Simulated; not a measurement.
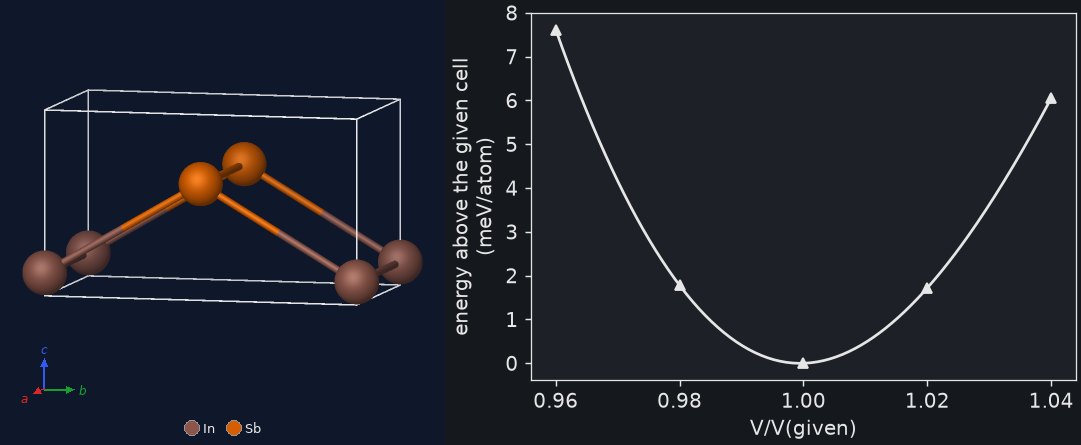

The picture above shows the energy above the given cell against V/V(given) for InSb, space group Pmm2 (No. 25). The conventional cell is drawn beside the plot.

The given structure:
```
CELL_PARAMETERS angstrom
3.06970 0.00000 0.00000
0.00000 5.55464 0.00000
0.00000 0.00000 3.22939
ATOMIC_POSITIONS crystal
In 0.00000 0.00000 0.12405
Sb 0.00000 0.50000 0.62595
```

Computed with an electronic-structure code: plane-wave density functional theory, PAW datasets, Gaussian smearing 0.05 eV: equation of state, the given zero-pressure cell scaled in volume with shape and atoms relaxed (as far as symmetry leaves them free). Level: r2SCAN, no spin polarisation. The state reached is without moments.

- exact exchange fraction: 0
- fraction rule: fixed
- exchange screening: 0 1/Å
- wave cutoff: 500 eV
- k mesh: 8×4×8

V(given) is 27.53 Å³/atom.

From this curve and the settings, what does the calculation give for the pressure at the same points?

The pressure falls from 2.34 GPa at V/V(given) 0.96 to −1.62 GPa at 1.04, and changes sign near 1.00.

```tsv
V/V(given)	pressure (GPa)
0.96	2.34
0.98	1.10
1.00	0.00
1.02	-0.91
1.04	-1.62
```

Caveats: no spin-orbit coupling, which matters for these elements.

Run times: 5 of the runs behind this (r2SCAN fixed-volume relaxation; inputs of 2 atoms) needed 9.2 to 19 s of wall time each (median 10 s), on 4 threads of Arm Neoverse V1. Launch command: `dft run input.yaml --threads 4 --pin off --max-ram 8192MiB --backend cpu --events-out ev --progress --plain --runs-dir out`. The hosts were shared, so the times are rough. The program was a development build.
